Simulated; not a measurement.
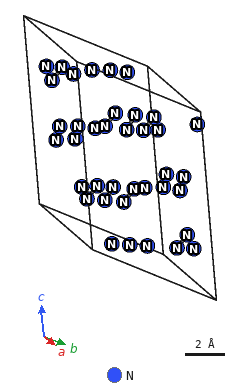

This is the input geometry for a relaxation of a defect cell of composition N (cell charge −2). A ball-and-stick model of the cell of the calculation, seen slightly off an axis.

Case: N vacancy (site f), charge -2, atoms relaxed at the host's cell.

Method: DFT PBE+D3(BJ), scalar-relativistic, plane waves, PAW.

Input file:
```yaml
crystal:
  lattice:
    - [0.0, -8.1886406043, 5.3249595272]
    - [0.0, 8.1886406043, 5.3249595272]
    - [-8.1886406043, 0.0, -5.3249595272]
  atoms:
    - { symbol: "N", position: [0.801713586, 0.247651055, 0.0493646409] }
    - { symbol: "N", position: [0.3020422984, 0.7488208397, 0.050863138] }
    - { symbol: "N", position: [0.5502300295, 0.5, 0.0502300295] }
    - { symbol: "N", position: [0.3020422984, 0.2511791603, 0.5532214587] }
    - { symbol: "N", position: [0.5443440991, 0.0, 0.5443440991] }
    - { symbol: "N", position: [0.0473181151, 0.5, 0.5473181151] }
    - { symbol: "N", position: [0.801713586, 0.752348945, 0.554062531] }
    - { symbol: "N", position: [0.4931057858, 0.1981894523, 0.1996797529] }
    - { symbol: "N", position: [0.2516782888, 0.4463186494, 0.2001174372] }
    - { symbol: "N", position: [0.7537987878, 0.9484391484, 0.2001174372] }
    - { symbol: "N", position: [0.0014903006, 0.7065739671, 0.1996797529] }
    - { symbol: "N", position: [0.7583429322, 0.4690675811, 0.7051028612] }
    - { symbol: "N", position: [-0.0042024835, 0.1935599944, 0.7068750121] }
    - { symbol: "N", position: [0.5133150176, 0.7110774956, 0.7068750121] }
    - { symbol: "N", position: [0.2360352802, 0.946759929, 0.7051028612] }
    - { symbol: "N", position: [0.4490043444, 0.0, 0.4490043444] }
    - { symbol: "N", position: [0.2070778794, 0.2583395158, 0.4654173952] }
    - { symbol: "N", position: [0.7062622638, 0.7571485149, 0.4634107787] }
    - { symbol: "N", position: [0.9520915249, 0.5, 0.4520915249] }
    - { symbol: "N", position: [0.7062622638, 0.2428514851, 0.949113749] }
    - { symbol: "N", position: [0.9131594362, 0.0, 0.9131594362], spin: 1.0 }
    - { symbol: "N", position: [0.4549683263, 0.5, 0.9549683263] }
    - { symbol: "N", position: [0.2070778794, 0.7416604842, 0.9487383636] }
    - { symbol: "N", position: [0.4931057858, 0.2934260329, 0.2949163335] }
    - { symbol: "N", position: [0.2360352802, 0.5309324189, 0.2892753511] }
    - { symbol: "N", position: [0.7583429322, 0.053240071, 0.2892753511] }
    - { symbol: "N", position: [0.0014903006, 0.8018105477, 0.2949163335] }
    - { symbol: "N", position: [0.7537987878, 0.5536813506, 0.8053596394] }
    - { symbol: "N", position: [-0.0042024835, 0.2889225044, 0.802237522] }
    - { symbol: "N", position: [0.5133150176, 0.8064400056, 0.802237522] }
    - { symbol: "N", position: [0.2516782888, 0.0515608516, 0.8053596394] }
  host:
    lattice:
      - [4.0943203022, 0.0, 0.0]
      - [0.0, 4.0943203022, 0.0]
      - [0.0, 0.0, 5.3249595272]
    atoms:
      - { symbol: "N", position: [0.9048714992, 0.9048714992, 0.0] }
      - { symbol: "N", position: [0.5951285008, 0.4048714992, 0.5] }
      - { symbol: "N", position: [0.0951285008, 0.0951285008, 0.0] }
      - { symbol: "N", position: [0.4048714992, 0.5951285008, 0.5] }
total_charge: -2
basis:
  ecutwfc: 420
  xc_grid: 2
kpoints:
  mp_grid: { grid: [2, 2, 2], shift: [0.5, 0.5, 0.5] }
hamiltonian:
  xc: pbe
  dispersion: d3bj
scf:
  occupations: { method: gaussian, width: 0.01 }
output:
  forces: true
  stress: false
  eigenvalues: true
  populations: true
  charged_corrections:
    defect_position: [0.04756425, 0.0, 0.04756425]
    epsilon: [[1.6577, 0.0, 0.0], [0.0, 1.6577, 0.0], [0.0, 0.0, 1.5184]]
magnetization:
  spin_polarized: true
relax:
  adjacent_minimum: "off"
  f_tol: 0.025
  max_steps: 45
```

Launched with:
```bash
dft run input.yaml --threads 4 --pin off --max-ram 6144MiB --backend cpu --events-out ev --progress --plain --runs-dir out
```

> What does the optimiser find from here?

After 6 accepted moves (9 points after the start) the energy has fallen by 29.0 meV per cell of the calculation. Largest force component: 0.63 eV/Å at the start, 0.022 eV/Å at the end. The line search rejected the trial steps at points 1, 3, 8 of the run, counted from 0. The largest moves, 0.094 Å, are those of N9, N10, N28 and N31. N28 goes roughly along [−2 −3 −1]. The cell stays as it was. Near-neighbour distances that change, for instance: N10–N26 1.104 → 1.108 Å. The run took 4.2 min on 4 threads of Arm Neoverse V2, on a shared host, peak memory 1.9 GiB.

The end point in the same view:

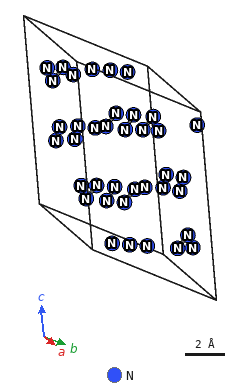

Limits of the set-up: the cell is charged, on a uniform background, and energies carry no finite-size correction.
